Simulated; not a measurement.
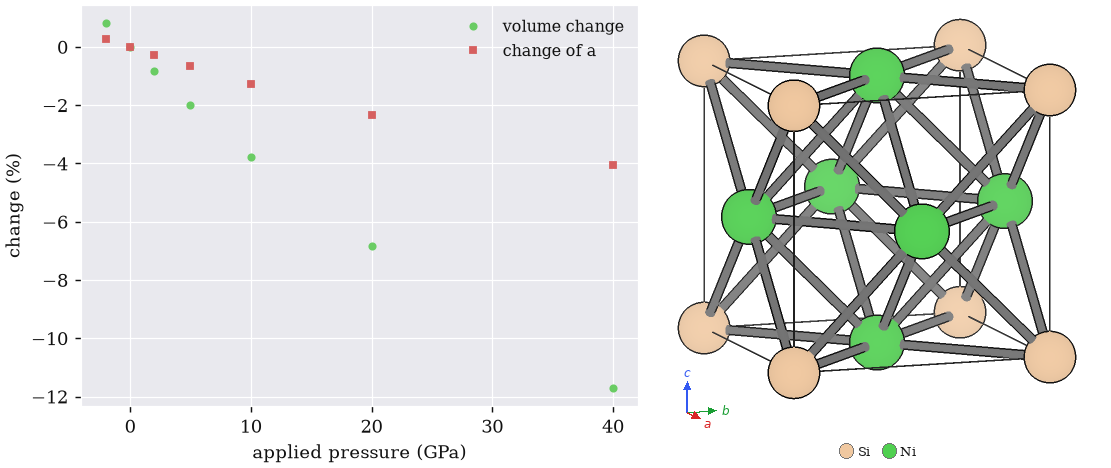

The picture above shows the volume change and change of a against applied pressure for SiNi₃, space group Pm-3m (No. 221). The conventional cell is drawn beside the plot.

Cell as given: a = 3.461 Å, b = 3.461 Å, c = 3.461 Å, α = 90.00°, β = 90.00°, γ = 90.00°; 4 atoms.

Calculation: volume, enthalpy and cell of a crystal along a series of hydrostatic pressures at zero temperature, keeping its symmetry; changes are against the given cell; the k mesh follows the cell and the gap; plane waves with PAW datasets, Γ-centred k mesh. Level: PBEsol, no spin polarisation.

wave cutoff 420 eV; occupations Gaussian; k mesh at zero pressure 12×12×12; smearing width at zero pressure 0.1 eV.

The change of b equals the change of a; the change of c equals the change of a.

Read off the course of the volume change.

Answer. It falls from 0.82 % at applied pressure −2 GPa to −11.71 % at 40 GPa.

How does the change of a vary with applied pressure?

Answer. It falls from 0.27 % at applied pressure −2 GPa to −4.07 % at 40 GPa.

Is there a gap?

Answer. No, the levels on the k mesh show a metal at every point.

Limits of the calculation: no spin polarisation, a magnetic state may lie lower.

Cost: 7 timed runs behind this (inputs of 4 atoms) took 12 to 42 s of wall time each (median 30 s), on one thread of Intel Xeon 6975P-C (Granite Rapids) or Intel Xeon Platinum 8259CL (Skylake/Cascade Lake). Among them: PBEsol cell relaxation, 12 s. The hosts were shared, and the program was a development build.
